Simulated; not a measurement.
Band-structure calculation, with input and output: TiNi (part 1 of 2)

System: TiNi (P2₁/m, 4 atoms in the cell).
Method: DFT, PBE, PAW with the program's default frozen-core files, scalar-relativistic, spin-polarised.

The structure derives from an entry of the Crystallography Open Database. It belongs to a series of runs on one base structure; here: PAW files in place of LAPW. Figures and captions count atoms from 1; the log counts them from 0 in places.

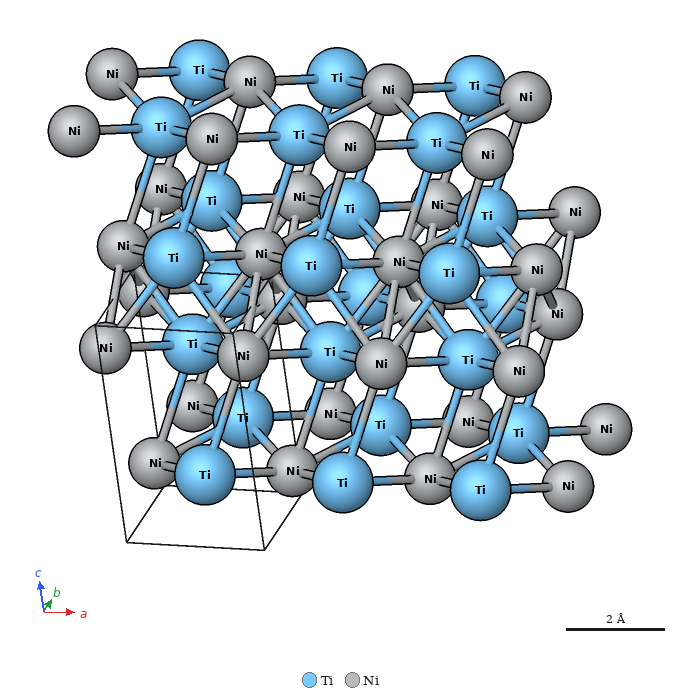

The structure (ball-and-stick view of the cell of the calculation, repeated 3 × 2 × 2, seen at an oblique angle).

### Key numbers

| quantity | value |
| --- | --- |
| outcome | converged |
| space group (tolerance 0.01 Å) | P2₁/m (11) |
| electrons treated | 60 |
| free energy | −16680.3247 eV |
| Fermi energy | 15.911 eV |
| net moment of the cell | 0.00 μB |
| integrated absolute moment | 0.00 μB |
| pressure | 2.76 GPa |
| field gradient V_zz (10²¹ V/m²) | Ti 1.09, Ti 1.09, Ni 2.07, Ni 2.07 |
| electronic character | metal |
| largest force (length of the vector) | 0.770 eV/Å |
| hardware | 1 thread of Arm Neoverse V2, 24 GiB of memory available, shared host |
| wall time | 2.3 min |
| peak memory | 1 GiB |

### Remarks

Warnings of the run: starting moments were lost or changed.

### The input
```yaml
crystal:
  lattice:
    - [2.8840018728, 0.0, 0.0]
    - [0.0, 4.11, 0.0]
    - [-0.6573051904, 0.0, 4.618460229]
  atoms:
    - { symbol: Ti, position: [0.439, 0.75, 0.733] }
    - { symbol: Ti, position: [0.561, 0.25, 0.267] }
    - { symbol: Ni, position: [0.034, 0.75, 0.17], spin: 1.5 }
    - { symbol: Ni, position: [0.966, 0.25, 0.83], spin: 1.5 }
magnetization:
  spin_polarized: true
kpoints:
  mp_grid: { grid: [13, 9, 8] }
  band_path:
    path:
      - [0.0, 0.0, 0.0]
      - [0.0, 0.5, 0.0]
      - [0.0, 0.5, 0.5]
      - [0.0, 0.0, 0.5]
      - [0.0, 0.0, 0.0]
      - [-0.5, 0.0, 0.5]
      - [-0.5, 0.5, 0.5]
      - [0.0, 0.5, 0.0]
      - [-0.5, 0.5, 0.0]
    npoints: 14
scf:
  occupations: { method: fermi_dirac, width: 0.05 }
hamiltonian:
  xc: pbe
  pseudopotentials: { kind: paw }
output:
  forces: true
  stress: true
  eigenvalues: true
  efg: { contact_densities: true }
  populations: true
  bader: true
  dos: { projected: true, de: 0.2, e_range: [-14, 8] }
  write_density: true
  write_potential: true
  elf: true
  volumetric_format: npy
```

Run as:
```bash
dft run input.yaml --threads 1 --pin off --max-ram 6144MiB --backend cpu --events-out ev --progress --plain --runs-dir out
```

### Log
```
Engine: dft, aarch64-unknown-linux-gnu
Pseudopotentials: kind: paw
Pseudopotential: Ti, paw, valence charge 12, recommended cutoff 420 eV (normal), Ti.paw
Pseudopotential: Ni, paw, valence charge 18, recommended cutoff 420 eV (normal), Ni.paw
Functional definition: PBE
  parameter kappa = 0.804
  parameter beta = 0.06672455060314922
  exchange = pbe_x(kappa = kappa, mu = beta*pi^2/3)
  correlation = pbe_c(beta = beta)
Crystal: 4 atoms, lattice volume = 54.744 Å³
Basis set: ecut = 420 eV, 1059 PW (Γ), exchange–correlation on 40×60×64 points (8 copies of the dense FFT grid, shifted against one another)
Bands: 38, of which v1, the nominal top of the filled ones, is band 30 counted from 1 (29 counted from 0)
Symmetry: 4 space group operations
Space group: P21/m (ITA 11), of the structure as read, at distance tolerance 3.8e-5 Å
Magnetic group: BNS 11.50 (UNI 57), of the structure as read, at distance tolerance 3.8e-5 Å
k-points: 265 of 936
Non-local potential: Ti, projectors of the file, l = 0: 3, l = 1: 2, l = 2: 3, l = 3: 1
Non-local potential: Ni, projectors of the file, l = 0: 3, l = 1: 2, l = 2: 3, l = 3: 1
PAW form: soft (Blöchl's): semilocal exchange-correlation on the pseudo side does not see the compensation charge
PAW one-centre angular grid: Ti, 590 points (default); XC on 64 Gauss nodes
PAW one-centre angular grid: Ni, 590 points (default); XC on 64 Gauss nodes
Initial density: superposition of atomic densities (chi_scale 0.1, normalization cell)
Starting moments: Σ|m| = 3 μB on 2 of 4 sites
Initial wavefunctions: pseudopotential atomic-orbital guess
Functional: x = pbe(κ = 0.804, μ = 0.2195149727645171), c = pbe(β = 0.06672455060314922)
SCF iter   1: F=—  HF=-16679.718198 eV  |F-HF|=—  |Δ(HF+E_count)|=         —  Δρ=1.35e-1 (↑1.35e-1 ↓9.72e-2)  dr2=3.20e0  dr2_m=6.22e0  M=0.301 μB ∫|m|=0.634 μB  β_m=0.30  ethr=3.10e-3  ⟨swp⟩=4.1  Hψ=61249  notcnv=0
Mixer restart at iter 1: flushing history
preconditioner: auto → Kerker (q_TF=auto, 2.770 Å⁻¹)  [metal: Δε(μ)=0.000 eV  Ē_g=4.472 eV  σ=0.050 eV  W_gap=0.00  n_scr=20 (ndim 8)  ℏωp=26.6 eV  f_vac=0.000  D(μ)=2.58/eV (n_scr^D=24)]
spin=Collinear: Kerker preconditioning applied to the charge; magnetization (m = ρ↑ − ρ↓) channel mixes plain (no charge-response kernel on spin).
SCF iter   2: F=—  HF=-16679.012897 eV  |F-HF|=—  |Δ(HF+E_count)|=   7.05e-1  Δρ=1.00e-1 (↑7.70e-2 ↓1.00e-1)  dr2=2.53e0  dr2_m=3.65e0  M=0.194 μB ∫|m|=0.459 μB  β_m=0.65  ethr=3.10e-3  ⟨swp⟩=2.0  Hψ=30389  notcnv=0  defer=572
SCF iter   3: F=—  HF=-16681.283622 eV  |F-HF|=—  |Δ(HF+E_count)|=    2.27e0  Δρ=7.29e-2 (↑7.29e-2 ↓2.67e-2)  dr2=2.83e0  dr2_m=3.23e-1  M=0.056 μB ∫|m|=0.232 μB  β_m=0.60  ethr=3.10e-3  ⟨swp⟩=4.0  Hψ=44153  notcnv=0  defer=572
SCF iter   4: F=—  HF=-16680.384953 eV  |F-HF|=—  |Δ(HF+E_count)|=   8.99e-1  Δρ=1.54e-2 (↑1.04e-2 ↓1.54e-2)  dr2=4.49e-1  dr2_m=3.82e-3  M=-0.014 μB ∫|m|=0.077 μB  β_m=0.65  ethr=3.10e-3  ⟨swp⟩=2.5  Hψ=36231  notcnv=0  defer=177
SCF iter   5: F=—  HF=-16680.328252 eV  |F-HF|=—  |Δ(HF+E_count)|=   5.67e-2  Δρ=4.48e-3 (↑2.66e-3 ↓4.48e-3)  dr2=4.51e-2  dr2_m=9.31e-4  M=-0.011 μB ∫|m|=0.040 μB  β_m=0.67  ethr=7.48e-4  ⟨swp⟩=2.1  Hψ=25587  notcnv=0  defer=198
SCF iter   6: F=—  HF=-16680.320884 eV  |F-HF|=—  |Δ(HF+E_count)|=   7.37e-3  Δρ=4.50e-3 (↑4.50e-3 ↓3.86e-3)  dr2=2.44e-2  dr2_m=6.56e-5  M=-0.007 μB ∫|m|=0.017 μB  β_m=0.83  ethr=7.52e-5  ⟨swp⟩=2.0  Hψ=32413  notcnv=0  defer=231
SCF iter   7: F=—  HF=-16680.324302 eV  |F-HF|=—  |Δ(HF+E_count)|=   3.42e-3  Δρ=1.67e-3 (↑1.67e-3 ↓1.45e-3)  dr2=3.44e-3  dr2_m=1.12e-5  M=-0.003 μB ∫|m|=0.007 μB  β_m=0.80  ethr=4.07e-5  ⟨swp⟩=2.1  Hψ=29081  notcnv=0  defer=236
SCF iter   8: F=—  HF=-16680.324679 eV  |F-HF|=—  |Δ(HF+E_count)|=   3.77e-4  Δρ=3.94e-4 (↑3.90e-4 ↓3.94e-4)  dr2=2.15e-4  dr2_m=7.68e-7  M=-0.001 μB ∫|m|=0.002 μB  β_m=0.87  ethr=5.73e-6  ⟨swp⟩=2.0  Hψ=27740  notcnv=0  defer=243
SCF iter   9: F=—  HF=-16680.324684 eV  |F-HF|=—  |Δ(HF+E_count)|=   5.43e-6  Δρ=5.05e-5 (↑5.05e-5 ↓3.34e-5)  dr2=5.50e-6  dr2_m=1.17e-7  M=-0.000 μB ∫|m|=0.000 μB  β_m=0.89  ethr=3.59e-7  ⟨swp⟩=2.0  Hψ=27473  notcnv=0  defer=244
SCF iter  10: F=—  HF=-16680.324685 eV  |F-HF|=—  |Δ(HF+E_count)|=   4.72e-7  Δρ=2.38e-5 (↑2.38e-5 ↓1.54e-5)  dr2=7.85e-7  dr2_m=1.05e-8  M=-0.000 μB ∫|m|=0.000 μB  β_m=0.85  ethr=9.16e-9  ⟨swp⟩=2.4  Hψ=31957  notcnv=0  defer=244
SCF iter  11: F=—  HF=-16680.324684 eV  |F-HF|=—  |Δ(HF+E_count)|=   8.03e-8  Δρ=2.85e-6 (↑2.85e-6 ↓1.47e-6)  dr2=6.96e-9  dr2_m=7.21e-10  M=0.000 μB ∫|m|=0.000 μB  β_m=0.92  ethr=1.31e-9  ⟨swp⟩=2.1  Hψ=26191  notcnv=0  defer=244
SCF iter  12: F=—  HF=-16680.324684 eV  |F-HF|=—  |Δ(HF+E_count)|=  2.00e-10  Δρ=1.26e-6 (↑1.26e-6 ↓6.62e-7)  dr2=1.59e-9  dr2_m=6.62e-11  M=0.000 μB ∫|m|=0.000 μB  β_m=0.96  ethr=1.16e-11  ⟨swp⟩=2.1  Hψ=31403  notcnv=0  defer=244
SCF iter  13: F=-16680.324684 eV  HF=-16680.324684 eV  |F-HF|=1.82e-11  |Δ(HF+E_count)|=  1.46e-11  Δρ=1.67e-7 (↑1.67e-7 ↓1.53e-7)  dr2=2.76e-11  dr2_m=1.88e-12  M=0.000 μB ∫|m|=0.000 μB  ethr=2.65e-12  ⟨swp⟩=6.6  Hψ=98881  notcnv=0
SCF 1 converged in 13 iterations: F = -16680.324684 eV  dr2 = 2.76e-11
  greatest PAW one-centre occupation: 1.000 electrons in one spin orbital (limit 2), on the Ni atom at site 3 (counted from 0), in its partial waves of l = 1
```

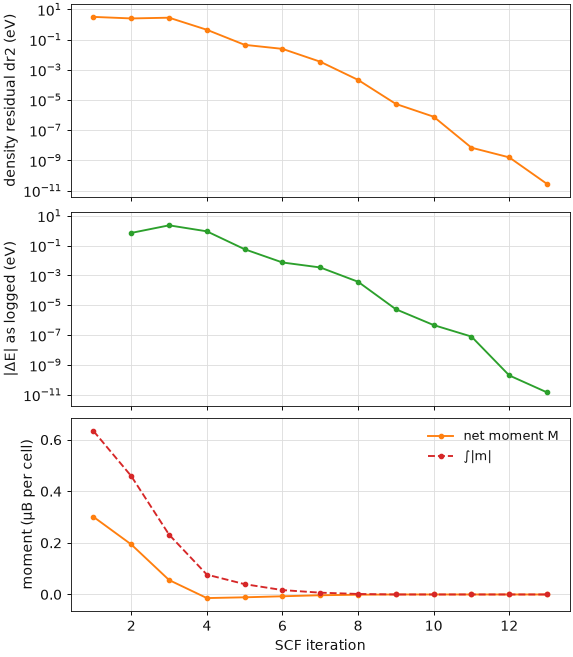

Convergence of the self-consistent field: density residual dr2, size of the energy change and magnetic moment against the SCF iteration. The residual falls almost steadily, with no more than small rises. The net moment goes from 0.3 to 0.0 μB per cell, and ∫|m| falls to zero.

```
WARN: the starting moments were not kept: the SCF closed with an absolute magnetisation of 3.4e-6 μB, where they sum to 3 μB in size (2 sites). That is at most 0.1 of that sum. Measured as dr2_m measures the in/out step, that magnetisation stands 2.0e-12 eV from none, at or under the dr2_threshold of 1.0e-7 eV: it is no larger than a step whose dr2_m would equal this threshold. The system may hold no moment; this SCF shows only that its start led to no more than that. To try another start: raise the starting moments (crystal.atoms[].spin, magnetization.per_species, magnetization.initial_magnetization, or on a non-collinear deck that types none of these the spinor_matrix: blocks that start its atoms; where the total moment is fixed, keep their sum and leave initial_magnetization as it is; typed ones take the place of any that the run laid by itself, positive ones on a crystal's lanthanoids without a Hubbard term where scf.initial_density.shell_occupations: [] is typed) or, if the notice of its spin-set hold's release reads "site moments contracting" or "site moments show no strong build", lengthen the hold (scf.mixing.spin_hold: { on: { confirm: 4 } }). Each may lead to a state that holds a moment. A second SCF, from the converged charge density, with the starting moments and any scf.initial_density.shell_occupations laid on it anew, would have followed, and was not run: the deck does not ask for one (magnetization.retry_lost_moments is false, the default). To let it run, set magnetization.retry_lost_moments: true and run the deck again, where that key's refused combinations let it; where memory then withholds it, that run's warning says so.
NSCF: frozen V_eff on 113 k-points
SCF converged after 13 iterations
Magnetization: 0.0000 μB (30.0000 up, 30.0000 down)
Absolute magnetization: 0.0000 μB (∫|ρ↑−ρ↓|, with the PAW one-centre terms)
Spin contamination: 0.0000 ħ² per cell (⟨S²⟩ above its minimum at these occupations)
Per-site moments (μB) at R_I (Å): [(8.789927573993961e-7, 1.0200263911697032), (8.789927574217906e-7, 1.0200263911697032), (-3.798751090209255e-7, 1.0200263911697032), (-3.798751091266601e-7, 1.0200263911697032)]
Free energy (F): -16680.324684 eV
Harris-Foulkes:  -16680.324684 eV  (|F-HF|=1.82e-11)
Internal energy: -16680.299357 eV  (E = F + TS)
E sigma→0 (E₀):  -16680.312021 eV
Entropy (-TS):   -0.025328 eV (-6.332 meV/atom)
Fermi energy:    15.911328 eV
--- Per-component energies (eV) ---
  E_band       = -926.319316
  E_kinetic    = 1112.694880
  E_local      = -9606.101409  (includes V_loc(G=0)·N_el)
  E_nonlocal   = 1278.898894
  E_hartree    = 4069.223479
  E_xc         = -367.106647
  E_vxc        = -466.007053  (∫ρ·V_xc dr)
  E_paw        = -5349.873773  (= ΣΔE_a)
  E_vpaw       = -1384.253449  (= ΣTr[D̂ρ^β])
  E_aug_tail   = 0.001283  (compensation charges beyond the density's cutoff)
  E_ewald      = -7818.036064
  E_smearing   = -0.025328  (= −TS)
  E_closure    = 0.000000  (closes the sum)
  Σ components = -16680.324684   (vs F -16680.324684, Δ=0.00e0)
--- Forces (eV/Å), atoms counted from 1 ---
  atom   1  Ti    -0.17021086     0.00000000    -0.75053337
  atom   2  Ti     0.17021086     0.00000000     0.75053337
  atom   3  Ni     0.08426981     0.00000000     0.33043831
  atom   4  Ni    -0.08426981     0.00000000    -0.33043831
  max |Σ_I F_I| component: 1.11e-16 eV/Å
--- Stress (GPa, compression-positive) ---
        4.092103       0.000000       1.363928
        0.000000       1.527343       0.000000
        1.363928       0.000000       2.662082
  P = ⅓ Tr σ = 2.7605 GPa (27.605 kbar)
```
